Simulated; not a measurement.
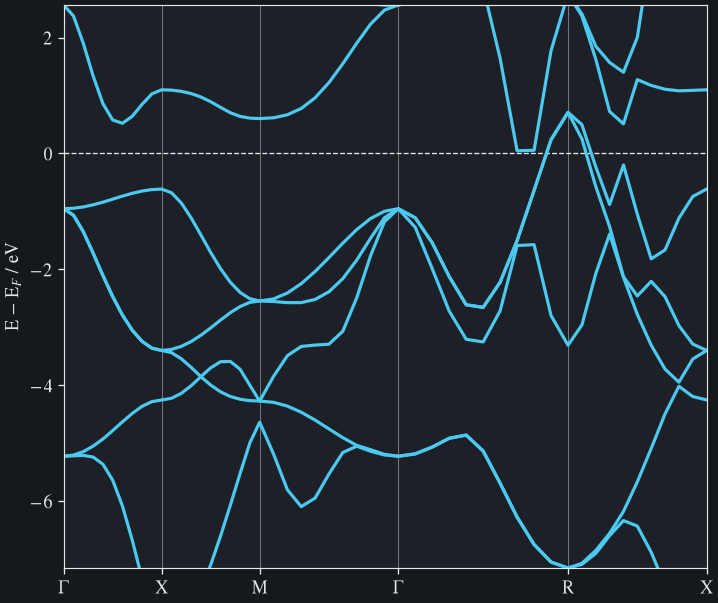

Band structure. Energies are counted from the Fermi level.

**Which Bravais lattice do the labels of the path belong to?**

A simple cubic lattice: the path Γ–X–M–Γ–R–X runs through the special points of its Brillouin zone.

System: CsCl-type RuSi, space group Pm-3m, 2 atoms in the cell.

Space group Pm-3m (No. 221). a = 2.916 Å, b = 2.916 Å, c = 2.916 Å, α = 90.00°, β = 90.00°, γ = 90.00°
```json
{"atom": "Ru", "site": "1a", "symmetry": "m-3m", "x": "0.0000", "y": "0.0000", "z": "0.0000"}
{"atom": "Si", "site": "1b", "symmetry": "m-3m", "x": "0.5000", "y": "0.5000", "z": "0.5000"}
```

Level of theory: LDA, all-electron LAPW, no spin polarisation, no spin-orbit coupling, 9×9×9 k mesh, Fermi-Dirac smearing of 0.05 eV.

**Metal, semiconductor or insulator?**

A metal: bands cross the Fermi level along this path.

**Which levels at X lie nearest to the Fermi level?**

At X the nearest levels lie 0.61 eV below and 1.10 eV above the Fermi level.

The bands overlap only a little at an even electron count, and semilocal functionals can close small gaps, so the real material need not be a metal. The cell is at −6 GPa in this functional. The cell comes from a database of computed structures, and whether it is the stable form of this composition wasn't checked. Bands are joined in order of energy, so crossings between the computed points show as kinks or gaps.

Timing: the LDA band structure behind this (2 atoms in its input) needed 7.6 s of wall time on one thread of Arm Neoverse V2, with a peak memory of 0.27 GiB. The command was `dft run input.yaml --threads 1 --pin off --max-ram 3072MiB --backend cpu --events-out ev --progress --plain --runs-dir out`. The host was shared with other jobs. The program was a development build.
